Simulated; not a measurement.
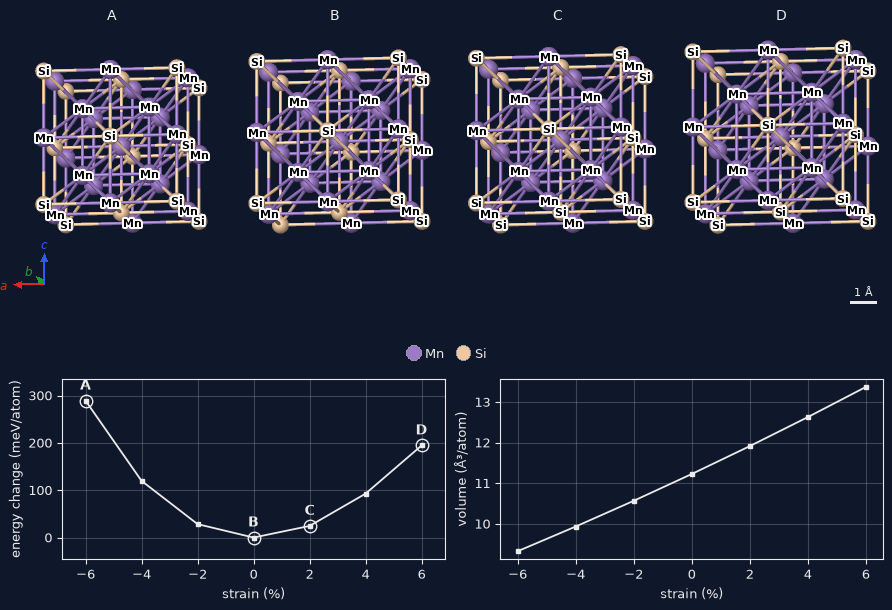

Members of a series of calculations on crystalline Mn3Si (set up in Fm-3m), marked on the first curve. Style: ball-and-stick. Shown: the conventional cell (4 times the calculation's cell), from a free direction. Lengths and directions refer to the drawn axes.

Computed with an electronic-structure code, DFT PBE, scalar-relativistic, plane waves, PAW. Settings: plane-wave cutoff 420 eV; k-point mesh 16 × 16 × 16; occupations gaussian; smearing width 0.1 eV; collinear spin.

Describe the series.

Answer. Equal strain along all axes, cell held, atoms relaxed. A (strain −6.0 %): energy change 289 meV/atom, volume 9.32 Å³ per atom. B (strain 0.0 %): energy change 0.0 meV/atom, volume 11.23 Å³ per atom. C (strain 2.0 %): energy change 24.5 meV/atom, volume 11.91 Å³ per atom. D (strain 6.0 %): energy change 194 meV/atom, volume 13.37 Å³ per atom. The rest compares A with D. Cell: a = b = c 5.304 → 5.981 Å (+12.8 %). Volume +43.4 %. Among the bonded contacts that change: Mn–Mn 2.652 → 2.990 Å, Mn–Si 2.652 → 2.990 Å, Mn–Mn 2.297 → 2.590 Å.

Run times: 7 of the runs behind this (PBE single point; inputs of 4 atoms) took 39 to 84 s of wall time each (median 40 s), on one thread of Arm Neoverse V2. The hosts were shared with other jobs. The program was a development build.
